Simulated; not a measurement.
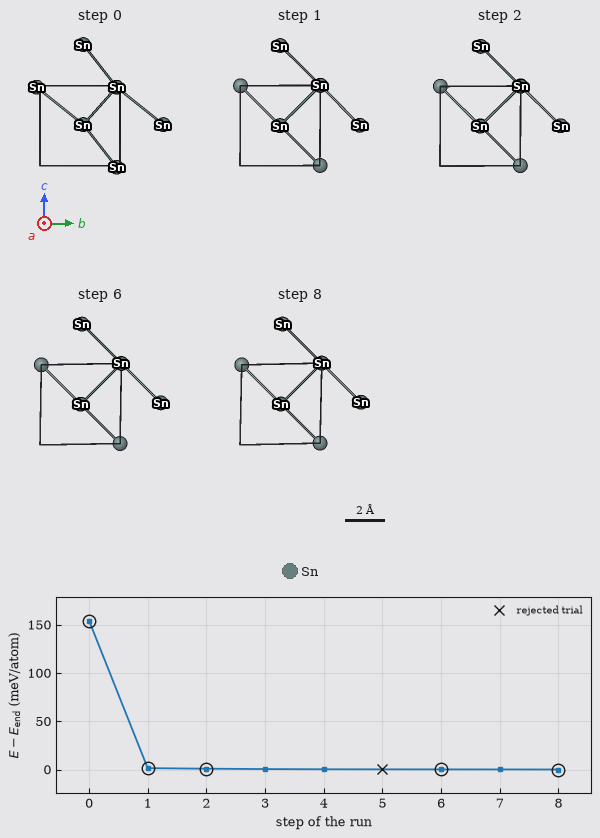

Frames of a relaxation of crystalline Sn (set up in P-1), marked on the history of the run. A ball-and-stick model of the cell of the calculation, reduced to other axes, seen along the a axis. Lengths and directions refer to the drawn axes.

Case: all atoms moved at random, sigma 0.15 Å for each component; relaxed back.

Computed with an electronic-structure code, DFT PBEsol, scalar-relativistic, plane waves, PAW. (plane-wave cutoff 420 eV; k-point mesh 12 × 12 × 12; occupations gaussian; smearing width 0.15 eV; no spin polarisation; cell and atoms relaxed; force threshold 0.01 eV/Å; at most 80 steps)

**Describe the path.**

The run was cut off at its time limit before the relaxation converged, so the last structure is only a point on the way. Over 7 accepted moves (8 points after the start) the energy falls by 154 meV per atom. Largest force component: 1.8 eV/Å at the start, 0.0066 eV/Å at the end. The pressure goes from 3.23 to −0.04 GPa. The line search rejected the trial step at point 5 of the run, counted from 0. The largest moves relative to the cell, 0.22 Å, are those of Sn atoms. The drawn cell changes at constant volume: a unchanged at 3.174 Å, b 4.411 → 4.414 Å (+0.1 %), c 4.411 → 4.412 Å (0.0 %), α 82.6° → 80.4°. Among the contacts that change: Sn–Sn 2.679 → 3.017 Å, Sn–Sn 3.331 → 3.015 Å, Sn–Sn 3.193 → 3.051 Å, Sn–Sn 2.910 → 3.047 Å. Bond angles that change, for instance: Sn–Sn–Sn 104.1° → 93.4°, Sn–Sn–Sn 144.9° → 138.1°, Sn–Sn–Sn 74.2° → 80.5°. The space group (tolerance 0.01 Å) goes from P-1 (No. 2) to Imma (No. 74). From step 0 to 1: Sn atoms move most (0.20 Å), volume +0.1 %, energy −153 meV per atom. From step 1 to 2: volume −0.5 %, energy −0.6 meV per atom. From step 2 to 6: Sn atoms move most (0.08 Å), volume +0.3 %, energy −0.7 meV per atom. From step 6 to 8: Sn atoms move most (0.04 Å), energy −0.1 meV per atom.

| step | E − E(0), meV/atom | largest force component, eV/Å | pressure, GPa | volume, Å³/atom | note |
| --- | --- | --- | --- | --- | --- |
| 0 | 0.00 | 1.7938 | 3.23 | 26.876 |  |
| 1 | -152.92 | 0.0708 | -0.06 | 26.913 |  |
| 2 | -153.47 | 0.0056 | 0.18 | 26.781 |  |
| 3 | -153.85 | 0.0032 | 0.05 | 26.841 |  |
| 4 | -154.08 | 0.0021 | 0.02 | 26.856 |  |
| 5 | -154.08 | 0.0051 | 0.06 | 26.837 | rejected |
| 6 | -154.20 | 0.0030 | 0.00 | 26.866 |  |
| 7 | -154.24 | 0.0026 | 0.07 | 26.830 |  |
| 8 | -154.31 | 0.0066 | -0.04 | 26.885 |  |

Cost: the PBEsol cell relaxation behind this (2 atoms in its input) was stopped at its time limit after 15 min of wall time on one thread of Intel Xeon at 2.5 GHz (Skylake/Cascade Lake), with a peak memory of 0.95 GiB. The command was `dft run input.yaml --threads 1 --pin off --max-ram 2560MiB --backend cpu --events-out ev --progress --plain --runs-dir out`. The host was shared, so the time is rough. The program was a development build.
